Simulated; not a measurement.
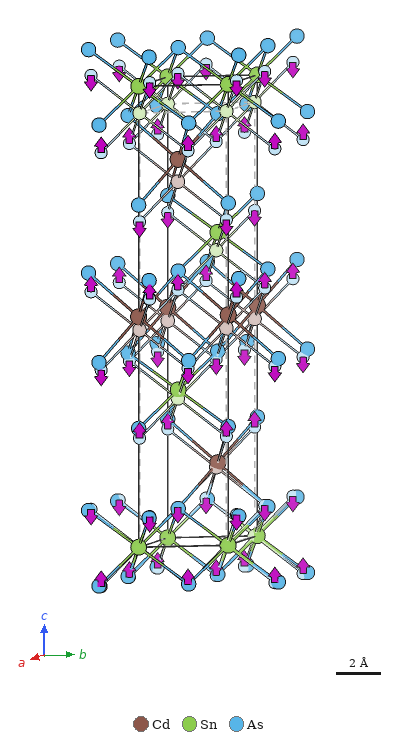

A symmetric starting cell of CdSnAs2, drawn pale, and a changed version of it, drawn solid. The purple arrows show how the atoms are displaced (without the part that the change of the cell carries along), magnified 5 times. Besides, the cell is strained by +6.2 % along c and +3.2 % across it (volume +13.2 %). Style: ball-and-stick. Shown: the conventional cell (3 times the calculation's cell), from a free direction. Lengths and directions refer to the drawn axes.

All numbers below come from an electronic-structure code, DFT r2SCAN, scalar-relativistic, plane waves, PAW. Settings: plane-wave cutoff 500 eV; k-point mesh 12 × 12 × 12; occupations gaussian; smearing width 0.1 eV; no spin polarisation.

> Describe the displacements and the computed response.

The As atoms are displaced by 0.15 Å relative to the cell. No relaxation follows. The starting cell wasn't computed here and needn't be at equilibrium, so the pressure needn't be due to the change alone. Some distances before and after: As–Cd 2.874 → 3.087 Å, As–Sn 2.861 → 2.897 Å. The space group stays R-3m (No. 166). The pressure is −7.1 GPa (not all of it need come from the change, since the unchanged cell can be under pressure at this level too). The principal stresses (compression positive) are −6.8 GPa along c and −7.2 GPa across it. The largest forces, 0.28 eV/Å, act on 2 As atoms of the calculation's cell. The forces point straight back along the displacements (cosine −1.00).

Timing: the r2SCAN single point behind this (4 atoms in its input) needed 2 min (wall time) on one thread (processor not recorded). The program was a development build.
